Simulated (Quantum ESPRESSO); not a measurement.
# A series of single points on Hf

System: Hf (P6₃/mmc, 2 atoms in the cell).
Method: Kohn-Sham DFT of a periodic cell, r2SCAN, SG15 PBE 1.2, no spin polarisation (Quantum ESPRESSO 7.5).

The 7 runs differ only in the geometry, by an even scaling of the cell at fixed fractional positions. The structure derives from an entry of the Crystallography Open Database.

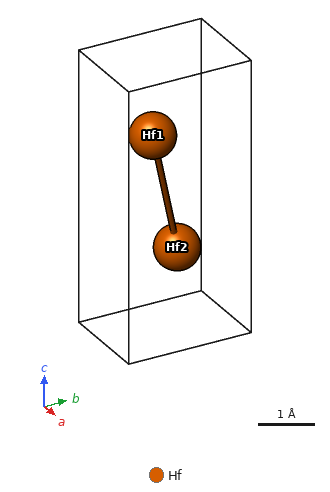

Figure 1. The structure of run 4 (ball-and-stick view of the cell of the calculation, seen slightly off an axis; atoms are numbered from 1 in the order of the input).

### Input of run 4
```
&CONTROL
  calculation = 'scf'
  prefix = 'pwscf'
  outdir = './tmp'
  pseudo_dir = './pseudo'
  tstress = .true.
  disk_io = 'nowf'
/
&SYSTEM
  ibrav = 0
  nat = 2
  ntyp = 1
  ecutwfc = 65
  nbnd = 36
  input_dft = 'r2scan'
  occupations = 'smearing'
  smearing = 'fd'
  degauss = 0.00367493
  nosym = .true.
  nr1 = 36
  nr2 = 36
  nr3 = 60
/
&ELECTRONS
  conv_thr = 1d-08
  electron_maxstep = 120
  mixing_beta = 0.5
/
ATOMIC_SPECIES
Hf   178.4900 Hf_ONCV_PBE-1.2.upf
CELL_PARAMETERS angstrom
   3.1967000000    0.0000000000    0.0000000000
  -1.5983500000    2.7684234083    0.0000000000
   0.0000000000    0.0000000000    5.0578000000
ATOMIC_POSITIONS crystal
Hf     0.6666666667    0.3333333333    0.7500000000
Hf     0.3333333333    0.6666666667    0.2500000000
K_POINTS automatic
6 6 3 0 0 0
```

Command:
```bash
OMP_NUM_THREADS=1 mpirun -n 4 pw.x -nk 2 -in pw.in > pw.out
```

Lattice vectors (Å) and fractional positions of run 4:
```
   3.196700    0.000000    0.000000
  -1.598350    2.768423    0.000000
   0.000000    0.000000    5.057800
Hf  0.666667  0.333333  0.750000
Hf  0.333333  0.666667  0.250000
```

Run 2 differs from it as follows:
```diff
-   3.1967000000    0.0000000000    0.0000000000
-  -1.5983500000    2.7684234083    0.0000000000
-   0.0000000000    0.0000000000    5.0578000000
+   3.1534960552    0.0000000000    0.0000000000
+  -1.5767480276    2.7310076946    0.0000000000
+   0.0000000000    0.0000000000    4.9894429718
```

### Results, with one run withheld

```csv
run,volume per atom (Å³),"free energy per atom, from the lowest run given (meV)",pressure (GPa)
1,21.037,0.00,0.89
2,21.485,?,?
3,21.933,8.16,−3.85
4,22.380,21.58,−5.90
5,22.828,40.55,−7.78
6,23.276,64.52,−9.50
7,23.723,93.06,−11.05
```

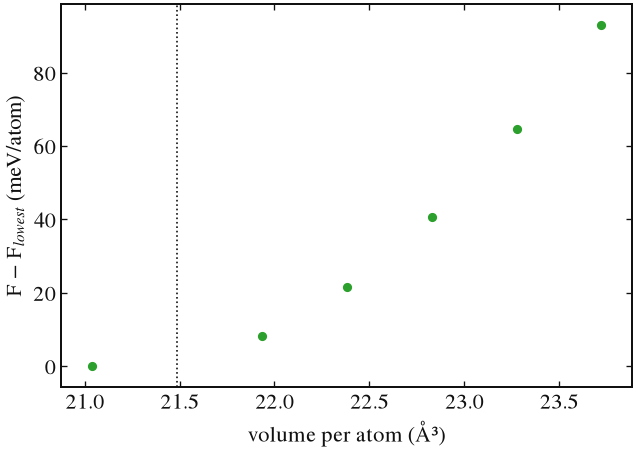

Figure 2. Free energy per atom of the runs given; the dotted line marks run 2.

Estimate the energy of run 2 from the others.

A cubic polynomial in V^(−2/3) (the Birch–Murnaghan form), fitted to the 6 runs given, misses them by at most 0.01 meV per atom. With x = V^(−2/3) − 0.12547 Å⁻², it reads F = 26.153 − 10656 x + 1.0764e+06 x² − 2.4866e+06 x³ (meV per atom). At run 2 it gives 0.77 meV per atom, and the run itself gives 0.75. The slope of the fit gives a pressure −dF/dV of −1.50 GPa there, and the run prints −1.58 GPa. The two needn't agree exactly: the fit is approximate, and the printed stress carries an error of its own. The fit has its minimum at 21.210 Å³ per atom, where V d²F/dV² gives 119 GPa. Cell shape and fractional positions are held, so this is the stiffness under even scaling; the relaxed bulk modulus wasn't computed.

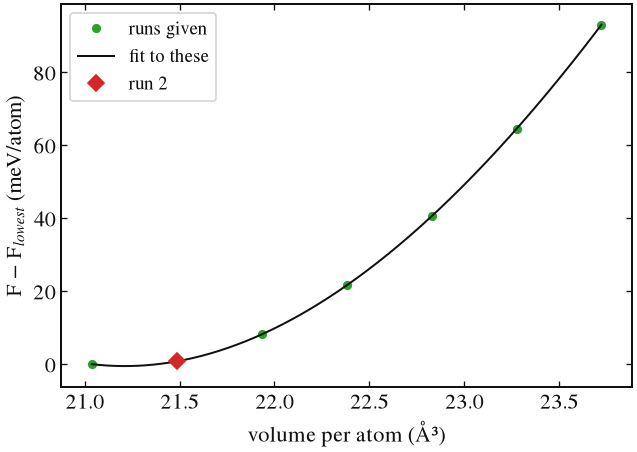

Figure 3. The fit and the withheld run.

### Some lines of the output (run 2)
```
[...]
     total energy              =    -892.36857526 Ry
     total energy              =    -892.37002082 Ry
     total energy              =    -892.37015235 Ry
     total energy              =    -892.37018814 Ry
     total energy              =    -892.37026747 Ry
     total energy              =    -892.37028087 Ry
     total energy              =    -892.37028124 Ry
     total energy              =    -892.37028140 Ry
     total energy              =    -892.37028142 Ry
     the Fermi energy is    24.7797 ev
!    total energy              =    -892.37028142 Ry
     The total energy is F=E-TS. E is the sum of the following terms:
     Computing stress (Cartesian axis) and pressure
          total   stress  (Ry/bohr**3)                   (kbar)     P=      -15.84
```

Notes: Further notes kept with the run: potentials made for another functional. Points of doubt noted for this run: coarse mesh; potentials made for another functional. Spin–orbit coupling is left out, which matters for Hf.

Run times: 7 timed runs behind this (r2SCAN single point; inputs of 2 atoms) took 1.9 to 2 min of wall time each (median 1.9 min), on 4 MPI ranks of Arm Neoverse V2. The hosts were shared, so the times are rough.
